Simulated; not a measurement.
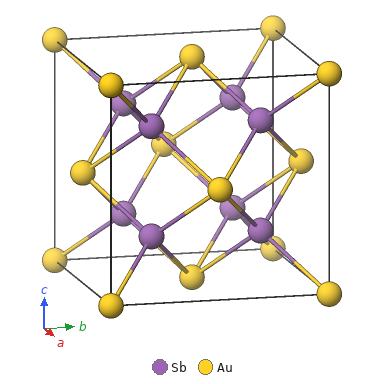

System: Sb₂Au, space group Fm-3m (No. 225). The picture shows the conventional cell.

The given structure:
```
CELL_PARAMETERS angstrom
0.00000 3.32800 3.32800
3.32800 0.00000 3.32800
3.32800 3.32800 0.00000
ATOMIC_POSITIONS crystal
Sb 0.25000 0.25000 0.25000
Sb 0.75000 0.75000 0.75000
Au 0.00000 0.00000 0.00000
```

Computed with an electronic-structure code: periodic Kohn-Sham DFT of a crystal at fixed atoms, scaled to the stated factor times the given cell; pressure positive in compression, energy less spherical unpolarised free atoms. Level: LDA, no spin-orbit coupling.

method all-electron LAPW; relativity scalar; k mesh 9×9×9; occupations Fermi–Dirac; smearing width 0.08 eV; basis error target 1 (meV/atom); nucleus Gaussian.

V(given) is 24.57 Å³/atom.

Predict the energy less free atoms and pressure against V/V(given). The V/V(given) takes the values 0.94, 0.98, 1.00, 1.01, 1.04.

The energy less free atoms falls from −4.5683 eV/atom at V/V(given) 0.94 to −4.6338 eV/atom at 1.04. The pressure falls from 10.3 GPa at V/V(given) 0.94 to −0.7 GPa at 1.04, and changes sign near 1.03. The volume at zero pressure from a fit of the pressures is 25.3 Å³/atom. The bulk modulus from that fit is 88.5 GPa.

```json
{"V/V(given)": "0.94", "energy less free atoms (eV/atom)": "-4.5683", "pressure (GPa)": "10.3"}
{"V/V(given)": "0.98", "energy less free atoms (eV/atom)": "-4.6151", "pressure (GPa)": "5.1"}
{"V/V(given)": "1.00", "energy less free atoms (eV/atom)": "-4.6275", "pressure (GPa)": "3.0"}
{"V/V(given)": "1.01", "energy less free atoms (eV/atom)": "-4.6312", "pressure (GPa)": "1.9"}
{"V/V(given)": "1.04", "energy less free atoms (eV/atom)": "-4.6338", "pressure (GPa)": "-0.7"}
```

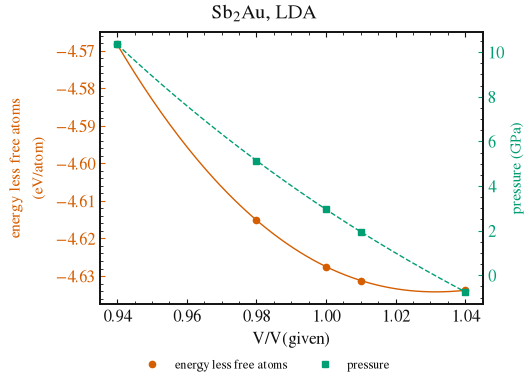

Caveats: no spin-orbit coupling on heavy atoms.

Timing: 5 timed runs behind this (inputs of 3 atoms) took 42 to 94 s of wall time each (median 42 s), on one thread of Arm Neoverse V2. Launch command: `dft run input.yaml --threads 1 --pin off --max-ram 4096MiB --backend cpu --events-out ev --progress --plain --runs-dir out`. The hosts were shared, and the program was a development build.
